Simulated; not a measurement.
**VAu$_{4}$: band-structure calculation**

VAu$_{4}$ (I4/m, 5 atoms in the cell), computed with DFT PBE, scalar-relativistic, plane waves, PAW, spin-polarised.

The structure derives from a Materials Project entry. Figures and captions count atoms from 1; the log counts them from 0 in places.

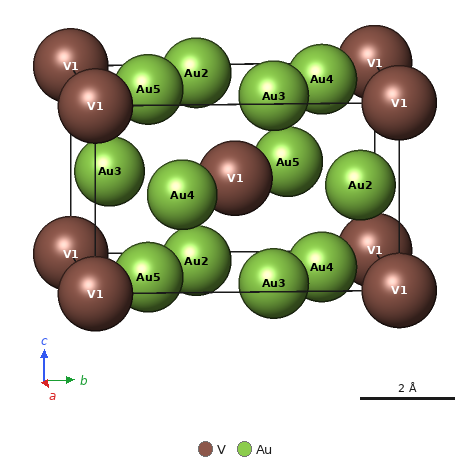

*The structure (spheres-only view of the cell 2 times as large as that of the calculation, set on its symmetry axes, seen at an oblique angle; atoms are numbered from 1 in the order of the input).*

## Input file
```yaml
crystal:
  lattice:
    - [-3.2570312835, 3.2570312835, 2.0237703735]
    - [3.2570312835, -3.2570312835, 2.0237703735]
    - [3.2570312835, 3.2570312835, -2.0237703735]
  atoms:
    - { symbol: V, position: [0.0, 0.0, 0.0], spin: 2.01 }
    - { symbol: Au, position: [0.6037588609, 0.205723862, 0.8094827229] }
    - { symbol: Au, position: [0.3962411391, 0.794276138, 0.1905172771] }
    - { symbol: Au, position: [0.205723862, 0.3962411391, 0.6019650011] }
    - { symbol: Au, position: [0.794276138, 0.6037588609, 0.3980349989] }
basis:
  ecutwfc: 420
  ecutrho_ratio: 4
kpoints:
  mp_grid: { grid: [12, 12, 12] }
  band_path:
    path:
      - [[0.0, 0.0, 0.0], [-0.5, 0.5, 0.0], [-0.5, 0.5, 0.5], [0.0, 0.0, 0.0], [-0.34652029, -0.34652029, 0.34652029]]
      - [[-0.65347971, 0.34652029, 0.65347971], [-0.5, 0.5, 0.5]]
      - [[-0.5, 0.5, 0.0], [-0.75, 0.25, 0.25], [-0.5, 0.0, 0.5], [0.0, 0.0, 0.0]]
    npoints: 14
hamiltonian:
  xc: pbe
scf:
  occupations: { method: gaussian, width: 0.05 }
  lower_state_search: "off"
  n_extra_bands: 27
output:
  forces: true
  stress: true
  eigenvalues: true
  populations: true
  dos: { projected: true, de: 0.02, nscf_kmesh: { grid: [18, 18, 18] } }
  bader: true
magnetization:
  spin_polarized: true
checkpoint:
  read: start.run
  write: ck
  compress: false
  write_wavefunctions: false
  write_every: 100000
```

Hardware: 4 threads of Intel Xeon @ 2.50GHz (Skylake/Cascade Lake), 189 GiB of memory available, shared host.

Run as:
```bash
dft run input.yaml --threads 4 --pin off --max-ram 10240MiB --backend cpu --events-out ev --progress --plain --runs-dir out
```

## The program's output
```
Warning: checkpoint.read: spin seed differs: saved ca10c02decdc…, current 0362442f1d0c…; the loaded state replaces the seed-built initial guess (but the starting_ns of a DFT+U solve that opens without the state's occupation matrices), so the run may converge into the producing seed's basin, or, where the symmetry group that follows from this deck's starting moments and starting_ns does not hold the saved magnetisation, lose that magnetisation at its first build. Where atoms have moved since the state was saved, this difference can also decide whether moments are moved with them. A self-consistent run of this deck without the state starts from its starting moments and, under a DFT+U term, its starting_ns
scf.n_extra_bands = 27 over 45 filled bands (N_el = 89.0): the run solves 72 bands
Engine: dft, x86_64-unknown-linux-gnu
Pseudopotentials: kind: paw
Pseudopotential: V, paw, valence charge 13, recommended cutoff 420 eV (normal), V.paw
Pseudopotential: Au, paw, valence charge 19, recommended cutoff 420 eV (normal), Au.paw
Functional definition: PBE
  parameter kappa = 0.804
  parameter beta = 0.06672455060314922
  exchange = pbe_x(kappa = kappa, mu = beta*pi^2/3)
  correlation = pbe_c(beta = beta)
Crystal: 5 atoms, lattice volume = 85.875 Å³
Basis set: ecut = 420 eV, 1687 PW (Γ), exchange–correlation on 72×72×72 points (8 copies of the dense FFT grid, shifted against one another)
Bands: 72, of which v1, the nominal top of the filled ones, is band 45 counted from 1 (44 counted from 0)
Symmetry: 8 space group operations
Space group: I4/m (ITA 87), of the structure as read, at distance tolerance 4.4e-5 Å
Magnetic group: BNS 87.75 (UNI 735), of the structure as read, at distance tolerance 4.4e-5 Å
k-points: 242 of 1728
Non-local potential: V, projectors of the file, l = 0: 3, l = 1: 2, l = 2: 3, l = 3: 1
Non-local potential: Au, projectors of the file, l = 0: 3, l = 1: 2, l = 2: 2, l = 3: 1
PAW form: soft (Blöchl's): semilocal exchange-correlation on the pseudo side does not see the compensation charge
PAW one-centre angular grid: V, 590 points (default); XC on 64 Gauss nodes
PAW one-centre angular grid: Au, 590 points (default); XC on 64 Gauss nodes
Initial density: read from a saved state, or passed on in memory by an earlier SCF of this step, an earlier step, the calling program or the single point that the run made first
Stability of the state it starts from, as read at its close in the collinear treatment: not read negative (Ritz values of 1 − χ₀K, real part plus size of imaginary part, from 0.30 to 1.1, by its mixing steps under the symmetry group of the SCF that read it); its run was given moments
Starting moments: Σ|m| = 2.01 μB on 1 of 5 sites; this step starts from the density that it was given
Initial wavefunctions: pseudopotential atomic-orbital guess
Functional: x = pbe(κ = 0.804, μ = 0.2195149727645171), c = pbe(β = 0.06672455060314922)
iter 1 solved again at ethr=4.92e-9 eV; its pass at ethr=3.10e-3 eV (dr2=4.38e-6 eV) is discarded
SCF iter   1: F=—  HF=-55509.755389 eV  |F-HF|=—  |Δ(HF+E_count)|=         —  Δρ=4.55e-8 (↑4.55e-8 ↓3.64e-8)  dr2=2.68e-12  dr2_m=3.55e-14  M=1.906 μB ∫|m|=2.169 μB  β_m=0.30  ethr=4.92e-9  ⟨swp⟩=8.1  Hψ=258616  notcnv=0  defer=72
eigensolver tolerance schedule: the retry pair's looser diagonalisation over-reported the residual by 1635171.30 of it (diagonalisation noise at an unbounded share of the residual, at the tolerance the schedule requests for it); recorded, not acted on — ethr = c·dr2/N_el stays at c = 1.0e-1
preconditioner: auto → Kerker (q_TF=auto, 2.745 Å⁻¹)  [metal: Δε(μ)=0.001 eV  Ē_g=15.546 eV  σ=0.050 eV  W_gap=0.01  n_scr=36 (ndim 8)  ℏωp=28.0 eV  f_vac=0.000  D(μ)=4.03/eV (n_scr^D=36)]
spin=Collinear: Kerker preconditioning applied to the charge; magnetization (m = ρ↑ − ρ↓) channel mixes plain (no charge-response kernel on spin).
SCF iter   2: F=-55509.755388 eV  HF=-55509.755388 eV  |F-HF|=1.46e-11  |Δ(HF+E_count)|=   8.59e-7  Δρ=1.58e-8 (↑1.58e-8 ↓1.24e-8)  dr2=4.18e-13  dr2_m=5.51e-15  M=1.906 μB ∫|m|=2.169 μB  ethr=1.00e-12  ⟨swp⟩=8.8  Hψ=129461  notcnv=0
SCF 1 converged in 2 iterations: F = -55509.755388 eV  dr2 = 4.18e-13
  greatest PAW one-centre occupation: 1.000 electrons in one spin orbital (limit 2), on the Au atom at site 4 (counted from 0), in its partial waves of l = 0
NSCF: frozen V_eff on 115 k-points
NSCF: frozen V_eff on 780 k-points
SCF converged after 2 iterations
Magnetization: 1.9064 μB (45.4532 up, 43.5468 down)
Absolute magnetization: 2.1814 μB (∫|ρ↑−ρ↓|, with the PAW one-centre terms)
Spin contamination: 0.1179 ħ² per cell (⟨S²⟩ above its minimum at these occupations)
Per-site moments (μB) at R_I (Å): [(1.8314963797299937, 1.1831711640719602), (-0.005309806113767114, 1.1709736992600541), (-0.005309806113767009, 1.1709736992600541), (-0.005309806113766445, 1.1709736992600543), (-0.005309806113766528, 1.1709736992600543)]
Free energy (F): -55509.755388 eV
Harris-Foulkes:  -55509.755388 eV  (|F-HF|=1.46e-11)
Internal energy: -55509.750355 eV  (E = F + TS)
E sigma→0 (E₀):  -55509.752872 eV
Entropy (-TS):   -0.005033 eV (-1.007 meV/atom)
Fermi energy:    19.128030 eV
--- Per-component energies (eV) ---
  E_band       = -1081.328269
  E_kinetic    = 2749.103841
  E_local      = -8113.533908  (includes V_loc(G=0)·N_el)
  E_nonlocal   = 249.623349
  E_hartree    = 3470.544760
  E_xc         = -1041.869138
  E_vxc        = -1265.473458  (∫ρ·V_xc dr)
  E_paw        = -39938.304007  (= ΣΔE_a)
  E_vpaw       = -1642.143775  (= ΣTr[D̂ρ^β])
  E_aug_tail   = 0.006093  (compensation charges beyond the density's cutoff)
  E_ewald      = -12885.321347
  E_smearing   = -0.005033  (= −TS)
  E_closure    = 0.000000  (closes the sum)
  Σ components = -55509.755388   (vs F -55509.755388, Δ=0.00e0)
--- Forces (eV/Å), atoms counted from 1 ---
  atom   1  V      0.00000000     0.00000000     0.00000000
  atom   2  Au    -0.00100837    -0.00132320     0.00000000
  atom   3  Au     0.00100837     0.00132320     0.00000000
  atom   4  Au     0.00132320    -0.00100837     0.00000000
  atom   5  Au    -0.00132320     0.00100837     0.00000000
  max |Σ_I F_I| component: 2.08e-17 eV/Å
--- Stress (GPa, compression-positive) ---
       -0.009693      -0.000000       0.000000
        0.000000      -0.009693       0.000000
        0.000000       0.000000       0.012563
  P = ⅓ Tr σ = -0.0023 GPa (-0.023 kbar)
--- Band table (eV; the first three rows and the last of 484) ---
  k-point 0 ↑: bands = ["-86.6375", "-86.6271", "-86.6261", "-86.6261", "-46.1374", "-38.1412", "-38.1077", "-38.1022", "-38.1022", "-38.0970", "-38.0970", "-38.0711", "-38.0588", "-38.0257", "-38.0001", "-37.9820", "-37.9820", "-19.9859", "-19.9859", "-19.9592", "9.6401", "13.1268", "13.1268", "13.3580", "13.4874", "13.6192", "13.6546", "13.6693", "13.6693", "13.9255", "13.9255", "14.2847", "14.4321", "15.0292", "15.0292", "15.7201", "15.8073", "15.8073", "15.8391", "16.7281", "16.7702", "16.8967", "18.2797", "18.5929", "19.1838", "19.1838", "20.7989", "20.7989", "21.6686", "22.1590", "26.0667", "26.2925", "26.2925", "27.0325", "27.0325", "27.6640", "27.8398", "27.9212", "29.6469", "29.9840", "30.2070", "30.2070", "33.7255", "37.5416", "37.5416", "37.8335", "39.2805", "39.4627", "39.8915", "39.8915", "40.0917", "40.1188"]
  k-point 1 ↑: bands = ["-86.6373", "-86.6275", "-86.6261", "-86.6259", "-46.1374", "-38.1408", "-38.1105", "-38.1040", "-38.0998", "-38.0972", "-38.0971", "-38.0676", "-38.0571", "-38.0259", "-38.0007", "-37.9841", "-37.9821", "-19.9860", "-19.9859", "-19.9592", "9.7017", "13.0135", "13.1252", "13.2508", "13.4170", "13.5505", "13.6919", "13.7034", "13.8021", "13.8555", "13.9517", "14.3039", "14.6302", "15.0062", "15.0547", "15.6585", "15.7228", "15.8375", "15.9354", "16.6881", "16.7757", "16.8836", "18.2513", "18.5904", "19.1725", "19.2103", "20.3066", "20.7984", "21.7898", "22.6731", "25.6991", "26.2228", "26.5299", "26.6152", "26.7805", "27.9868", "28.0366", "28.3700", "29.1288", "29.4037", "30.7948", "31.0809", "33.7921", "37.1967", "37.6142", "37.7729", "38.6516", "39.2403", "39.3336", "39.6571", "39.8521", "40.4102"]
  k-point 2 ↑: bands = ["-86.6369", "-86.6282", "-86.6260", "-86.6256", "-46.1374", "-38.1406", "-38.1119", "-38.1075", "-38.1055", "-38.0972", "-38.0895", "-38.0601", "-38.0531", "-38.0266", "-38.0025", "-37.9901", "-37.9823", "-19.9862", "-19.9859", "-19.9591", "9.8841", "12.8029", "13.0427", "13.1131", "13.3627", "13.4002", "13.5237", "13.7901", "13.8676", "14.0005", "14.1141", "14.2975", "14.9430", "14.9859", "15.1254", "15.5718", "15.6543", "15.8348", "16.0288", "16.5750", "16.8116", "16.8553", "18.1882", "18.5881", "19.1389", "19.2763", "19.7109", "20.7909", "21.7631", "23.6784", "25.2492", "25.9170", "26.0259", "26.3528", "26.8841", "28.2811", "28.3897", "28.7169", "29.0900", "29.3008", "31.7037", "32.1375", "33.9771", "36.4034", "37.4103", "37.5708", "37.8130", "38.7800", "38.9049", "39.1186", "39.2385", "40.8491"]
  k-point 241 ↓: bands = ["-86.6255", "-86.6255", "-86.6224", "-86.6205", "-44.3062", "-38.1396", "-38.1218", "-38.0965", "-38.0965", "-38.0705", "-38.0475", "-38.0335", "-38.0260", "-38.0260", "-38.0248", "-38.0248", "-37.9820", "-18.1722", "-18.1722", "-18.1525", "12.3361", "12.3693", "12.3693", "12.5770", "12.9589", "13.1769", "13.2103", "13.4366", "13.8085", "13.8085", "14.4860", "14.4860", "15.0462", "15.5737", "15.6870", "15.9415", "15.9808", "15.9808", "16.6131", "16.7479", "16.7479", "17.0221", "17.2534", "17.2534", "20.4470", "20.5824", "20.6725", "20.6725", "21.0088", "21.2424", "25.7968", "29.0261", "29.0261", "29.8464", "30.1865", "30.1865", "31.1527", "31.2138", "31.2138", "31.2561", "32.3165", "32.8831", "33.0860", "33.0860", "33.7677", "35.8633", "37.3343", "37.5105", "37.5105", "38.0246", "38.3025", "38.3514"]
--- Löwdin populations: 5 sites ---
  site symbol       q [e]    m [muB]
     0      V     12.7098     2.0846
     1     Au     18.8312    -0.0291
     2     Au     18.8312    -0.0291
     3     Au     18.8312    -0.0291
     4     Au     18.8312    -0.0291
  spilling = 0.010849 (of n_electrons = 89.000000)
--- Bader charges: 5 sites ---
  site symbol  charge [e]  shift [e]    m [muB]
     0      V      1.2454     0.0059     1.8767
     1     Au     -0.3113     0.0015     0.0074
     2     Au     -0.3113     0.0015     0.0074
     3     Au     -0.3114     0.0015     0.0074
     4     Au     -0.3114     0.0015     0.0074
  estimated error of the sums over rays = 2.4e-4 e
```

## File bader_charges.tsv
```
# site	symbol	x_ang	y_ang	z_ang	partial_charge_e	electrons	volume_ang3	relative_density_drop	shared_charge_e	partial_wave_shift_e	spin_moment_mub
# quadrature_error_electrons = 2.4e-4
0	V	0.0000	0.0000	0.0000	1.24535	21.75465	10.95	-	1.24535	0.00590	1.87667
1	Au	1.3401	3.9329	0.0000	-0.31132	79.31132	18.73	-	-0.31132	0.00147	0.00742
2	Au	1.9169	-0.6759	2.0238	-0.31132	79.31132	18.73	-	-0.31132	0.00147	0.00742
3	Au	2.5811	1.3401	0.0000	-0.31136	79.31136	18.73	-	-0.31136	0.00147	0.00742
4	Au	0.6759	1.9169	2.0238	-0.31136	79.31136	18.73	-	-0.31136	0.00147	0.00742
```

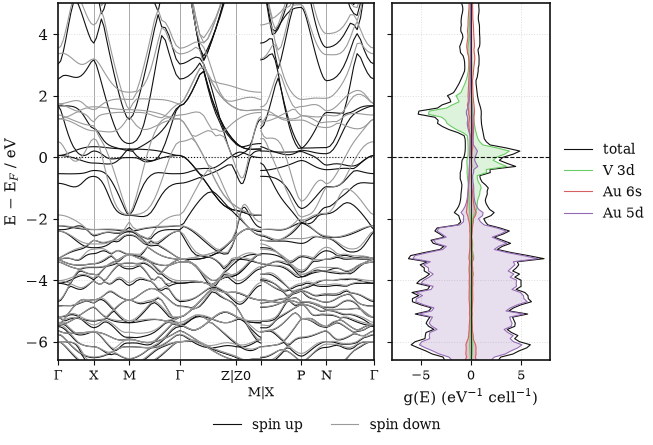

*Band structure along Γ–X–M–Γ–Z|Z0–M|X–P–N–Γ and density of states (projected on Löwdin-orthogonalised atomic shells), with energies from the Fermi level.*

Bands cross the Fermi level: a metal at this level of theory.

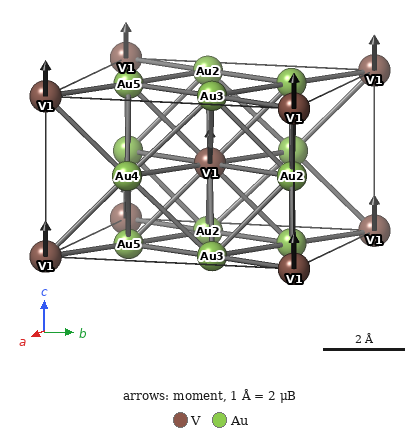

*Magnetic moments of the sites as black arrows (ball-and-stick view of the cell 2 times as large as that of the calculation, set on its symmetry axes, seen slightly off an axis; atoms are numbered from 1 in the order of the input); small moments hardly show. The run is collinear, so the axis drawn is arbitrary.*

Site moments: V1 (1.83 μB). They are counted near the atoms and needn't add up to the moment of the cell.

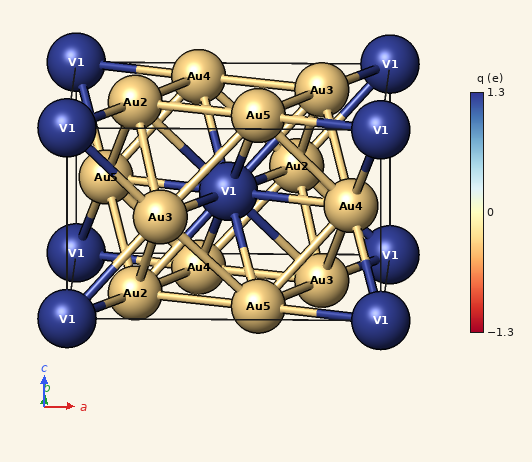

*Bader charges, as the colour of each atom (ball-and-stick view of the cell 2 times as large as that of the calculation, set on its symmetry axes, seen at an oblique angle; atoms are numbered from 1 in the order of the input).*

By element: V +1.25 and Au −0.31 e.

## Summary

| quantity | value |
| --- | --- |
| outcome | converged |
| space group (tolerance 0.01 Å) | I4/m (87) |
| electrons treated | 89 |
| free energy | −55509.7554 eV |
| Fermi energy | 19.128 eV |
| gap on the k-point mesh | none (metallic) |
| net moment of the cell | 1.91 μB |
| integrated absolute moment | 2.18 μB |
| pressure | 0.00 GPa |
| largest force (length of the vector) | 0.002 eV/Å |
| wall time | 4.4 min (CPU time 17 min) |
| peak memory | 4.6 GiB |

The program warns: the state was not tested for a lower one. Spin–orbit coupling is left out, which matters for Au.
